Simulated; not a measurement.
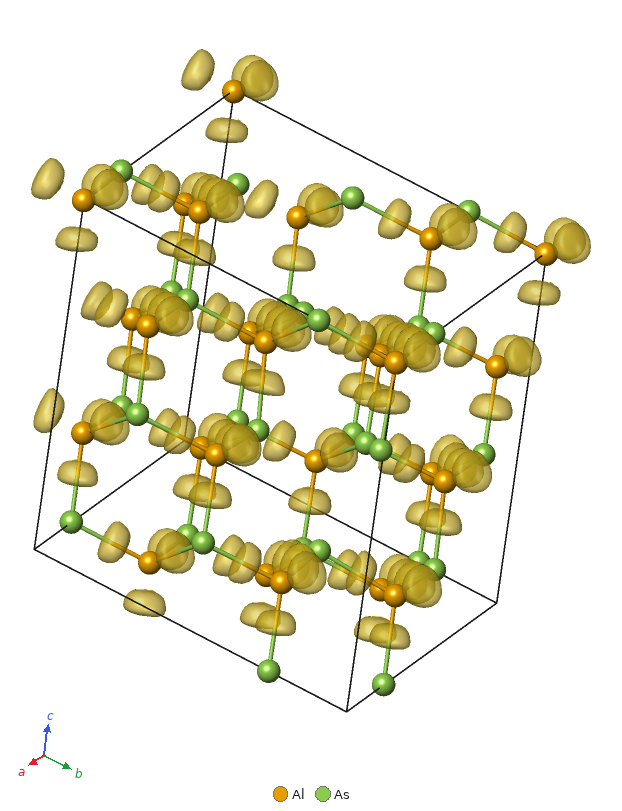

Al$_{15}$As$_{16}$ (cell with a defect). Isosurface of the electron localisation function at 0.8 (yellow), seen slightly off an axis. Core shells and regions of very low density are left out. Sticks mark near contacts.

Spin-polarised.

Theory: DFT PBE, scalar-relativistic, plane waves, PAW.

In a PAW calculation such maps are meaningful between the atoms, not at the nuclei.

Input file:

```
crystal:
  lattice:
    - [-5.7279123196, 5.7279123196, -5.7279123196]
    - [-5.7279123196, -5.7279123196, 5.7279123196]
    - [5.7279123196, 5.7279123196, 5.7279123196]
  atoms:
    - { symbol: Al, position: [0.5, 0.0, 0.5] }
    - { symbol: Al, position: [0.5, 0.75, 0.75] }
    - { symbol: Al, position: [0.25, 0.25, 0.5] }
    - { symbol: Al, position: [0.25, 0.0, 0.75] }
    - { symbol: Al, position: [0.25, 0.75, 0.0] }
    - { symbol: Al, position: [0.0, 0.5, 0.5] }
    - { symbol: Al, position: [0.0, 0.25, 0.75] }
    - { symbol: Al, position: [0.0, 0.0, 0.0] }
    - { symbol: Al, position: [0.0, 0.75, 0.25] }
    - { symbol: Al, position: [0.75, 0.5, 0.75] }
    - { symbol: Al, position: [0.75, 0.25, 0.0] }
    - { symbol: Al, position: [0.75, 0.0, 0.25] }
    - { symbol: Al, position: [0.5, 0.5, 0.0] }
    - { symbol: Al, position: [0.5, 0.25, 0.25] }
    - { symbol: Al, position: [0.25, 0.5, 0.25] }
    - { symbol: As, position: [0.0, 0.0, 0.75], spin: 0.25 }
    - { symbol: As, position: [0.75, 0.25, 0.75] }
    - { symbol: As, position: [0.75, 0.0, 0.0] }
    - { symbol: As, position: [0.5, 0.5, 0.75] }
    - { symbol: As, position: [0.5, 0.25, 0.0] }
    - { symbol: As, position: [0.5, 0.0, 0.25] }
    - { symbol: As, position: [0.25, 0.75, 0.75] }
    - { symbol: As, position: [0.25, 0.5, 0.0] }
    - { symbol: As, position: [0.25, 0.25, 0.25] }
    - { symbol: As, position: [0.25, 0.0, 0.5] }
    - { symbol: As, position: [0.0, 0.75, 0.0] }
    - { symbol: As, position: [0.0, 0.5, 0.25] }
    - { symbol: As, position: [0.0, 0.25, 0.5] }
    - { symbol: As, position: [0.75, 0.75, 0.25], spin: 0.25 }
    - { symbol: As, position: [0.75, 0.5, 0.5], spin: 0.25 }
    - { symbol: As, position: [0.5, 0.75, 0.5], spin: 0.25 }
  host:
    lattice:
      - [0.0, 2.8639561598, 2.8639561598]
      - [2.8639561598, 0.0, 2.8639561598]
      - [2.8639561598, 2.8639561598, 0.0]
    atoms:
      - { symbol: Al, position: [0.0, 0.0, 0.0] }
      - { symbol: As, position: [0.75, 0.75, 0.75] }
basis:
  ecutwfc: 420
  xc_grid: 2
kpoints:
  mp_grid: { grid: [2, 2, 2], shift: [0.0, 0.0, 0.0] }
hamiltonian:
  xc: pbe
scf:
  occupations: { method: gaussian, width: 0.01 }
output:
  forces: true
  stress: false
  eigenvalues: true
  populations: true
  charged_corrections:
    defect_position: [0.75, 0.75, 0.5]
    epsilon: [[11.5641, 0.0, 0.0], [0.0, 11.5641, 0.0], [0.0, 0.0, 11.5641]]
  write_density: true
  write_potential: true
  elf: true
  volumetric_format: npy
magnetization:
  spin_polarized: true
relax:
  adjacent_minimum: "off"
  f_tol: 0.025
  max_steps: 45
```

Run with:

```sh
dft run input.yaml --threads 4 --pin off --max-ram 8192MiB --backend cpu --events-out ev --progress --plain --runs-dir out
```

The fields are those of the run's last geometry, not of the input's.

Q: What do the ELF domains correspond to?

A: The surface consists of 60 regions between bonded Al–As atoms, counted in one cell of 31 atoms. Any copies at cell faces, edges or corners count once.

Values along some short contacts:
Al–As (2.48 Å): the ELF peaks at about 0.90 between the atoms.

A run of the PBE relaxation behind this (31 atoms in its input) took 2.1 min of wall time on 4 threads of Arm Neoverse N1, with a peak memory of 2.7 GiB. The machine was shared, so the time is rough. The program was a development build.
